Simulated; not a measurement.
```xyz
16
Lattice="8.1252 0.0000 0.0000 -4.0626 7.0366 0.0000 0.0000 0.0000 20.1464" Properties=species:S:1:pos:R:3 pbc="T T T"
As    4.0626    0.0000    7.9999
As    2.0313    3.5183    7.9999
As    0.0000    0.0000    7.9999
As   -2.0313    3.5183    7.9999
Ga   -2.0313    5.8638    8.8293
Ga    0.0000    2.3455    8.8293
Ga    2.0313    5.8638    8.8293
Ga    4.0626    2.3455    8.8293
As    2.0313    5.8638   11.5836
As    4.0626    2.3455   11.5836
As   -2.0313    5.8638   11.5836
As    0.0000    2.3455   11.5836
Ga    0.0000    4.6911   12.0900
Ga    2.0313    1.1728   12.0900
Ga    4.0626    4.6911   12.0900
Ga    6.0939    1.1728   12.0900
```

Computed with DFT PBE, scalar-relativistic, plane waves, PAW.

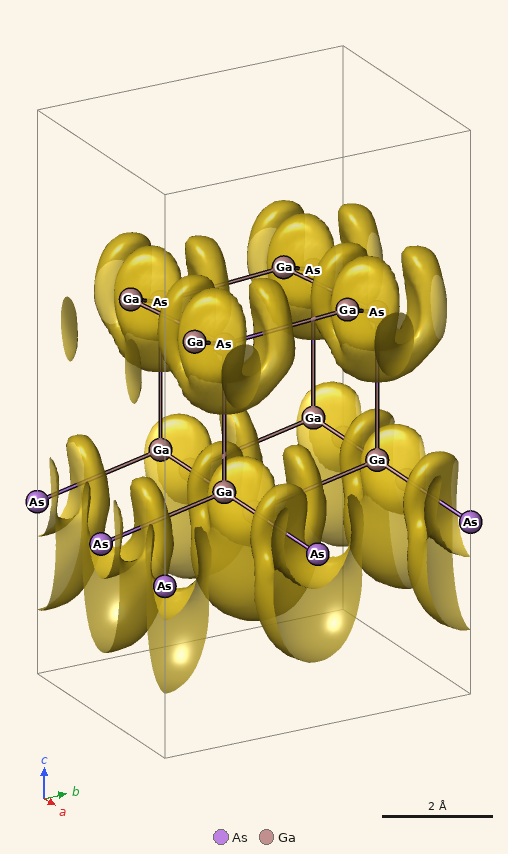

GaAs (slab). Isosurface of the ELF at 0.65 (yellow), seen slightly off an axis. Core shells and regions of very low density are left out. Sticks mark near contacts.

Core electrons are frozen (PAW), and the valence fields are smoothed inside the atomic spheres.

What do the ELF domains correspond to?

Answer. The surface consists of eight regions on As in which the atom's valence shell and bonds are merged, counted in one cell of 16 atoms. Counts are for one cell; the picture repeats the cell along the surface. Profiles from the grid: Ga–As (2.40 Å): the ELF peaks at about 0.75 between the atoms. Ga–As (2.49 Å): the ELF is about 0.70 at the midpoint.

Timing: a run of the PBE relaxation behind this (16 atoms in its input) took 43 s of wall time on 4 threads of Intel Xeon Platinum 8488C (Sapphire Rapids), with a peak memory of 1.9 GiB. Command: `dft run input.yaml --threads 4 --pin off --max-ram 12288MiB --backend cpu --events-out ev --progress --plain --runs-dir out`. The host was shared, so the time is rough. The program was a development build.
